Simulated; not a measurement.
The calculation's input:

```
crystal:
  lattice:
    - [3.8127853736, 0.0, 0.0]
    - [0.0, 1.8165394083, 2.0762868853]
    - [0.0, -1.8165394083, 2.0762868853]
  atoms:
    - { symbol: Ti, position: [0.0, 0.0503224024, 0.0503224024] }
    - { symbol: Si, position: [0.5, 0.5511775976, 0.5511775976] }
basis:
  ecutwfc: 500
kpoints:
  mp_grid: { grid: [10, 12, 12] }
hamiltonian:
  xc: r2scan
scf:
  occupations: { method: gaussian, width: 0.15 }
output:
  forces: true
  stress: true
  eigenvalues: true
  write_density: true
  write_potential: true
  elf: true
  volumetric_format: npy
```

Command:

```sh
dft run input.yaml --threads 1 --pin off --max-ram 2560MiB --backend cpu --events-out ev --progress --plain --runs-dir out
```

Below, planes, directions and counts refer to the conventional cell (a = 3.63 Å, b = 4.15 Å, c = 3.81 Å, α = 90.00°, β = 90.00°, γ = 90.00°).

Space group Cmmm (the run itself found Amm2); a cell that goes back to a database of computed crystals (as listed there, or changed since), not necessarily the ambient phase; computed without spin polarisation.

Theory: DFT r2SCAN, scalar-relativistic, plane waves, PAW.

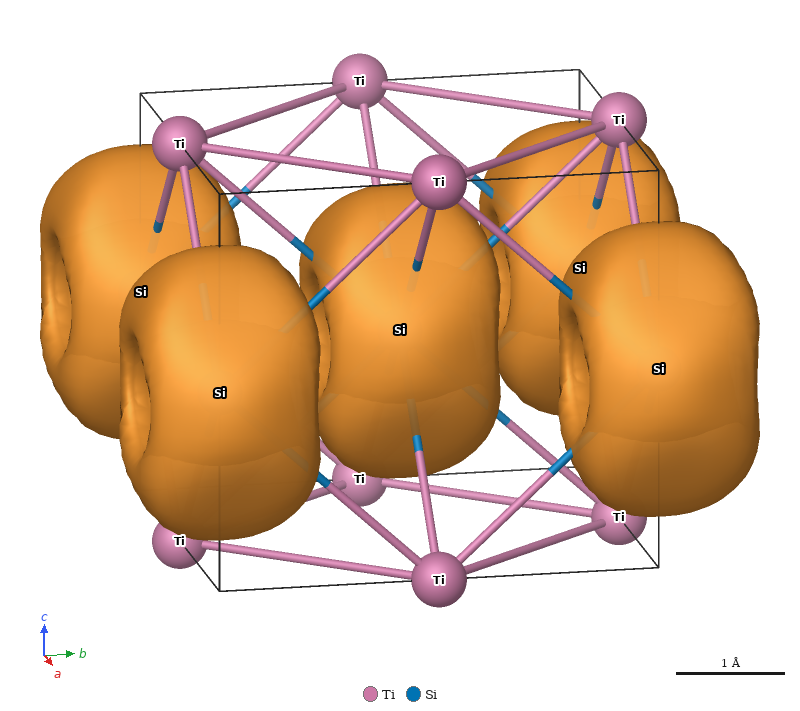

TiSi. Isosurface of the electron localisation function at 0.65 (orange), seen slightly off an axis. Only the valence region is drawn (cores and ρ < 0.01 e/Å³ removed). Sticks mark near contacts.

> Where are the electrons localised?

The ELF exceeds this value in two regions wrapped around Si (the valence shell of each), counted in one cell of 4 atoms. Regions shared between cells count once.

Values along some short contacts:
Ti–Si (2.63 Å): the ELF peaks at about 0.75 in the valence shell of Si, 0.9 Å from its nucleus, and is about 0.40 at the midpoint. Ti–Ti (2.76 Å): the ELF is about 0.35 at the midpoint.

Time and hardware: a run of the r2SCAN single point behind this (2 atoms in its input) took 22 s of wall time on one thread of Intel Xeon Platinum 8375C (Ice Lake), with a peak memory of 0.54 GiB. The host was shared with other jobs. The program was a development build.
